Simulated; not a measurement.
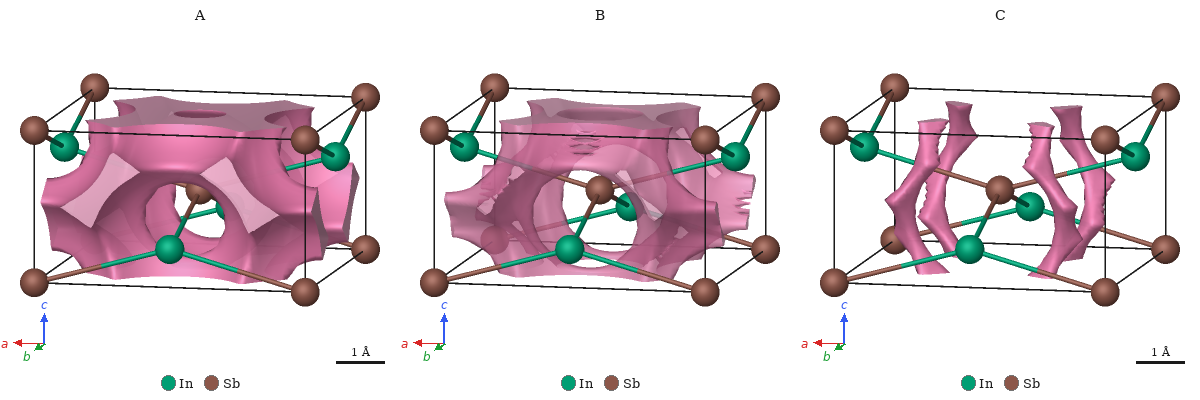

Three surfaces of the space that a probe's centre can reach in InSb (I-4m2, No. 119), computed for probe radii of 0.30, 0.45, 0.70 Å, in shuffled order. Pale faces close the region where the drawn box cuts it.

Hard-sphere model; covalent radii (Cordero): In 1.42 Å, Sb 1.39 Å.

Source of the atomic positions: the input geometry of an electronic-structure calculation (not necessarily at equilibrium).

```
CELL_PARAMETERS angstrom
5.88948 0.00000 0.00000
0.00000 5.88948 0.00000
0.00000 0.00000 3.27275
ATOMIC_POSITIONS crystal
In 0.00000 0.50000 0.75000
Sb 0.00000 0.00000 0.00000
In 0.50000 0.00000 0.25000
Sb 0.50000 0.50000 0.50000
```

> Which panel belongs to which radius, and what does each show?

A: 0.30 Å, a three-dimensional network, 29 % of the volume. B: 0.45 Å, a three-dimensional network, 16 % of the volume. C: 0.70 Å, one-dimensional channels along [001], 2.4 % of the volume. The larger the probe, the smaller the space left to it.

Cost: the PBEsol single point behind this (16 atoms in its input) took 15 s of wall time on 4 threads of Arm Neoverse N1. The host was shared, so the time is rough. The program was a development build.
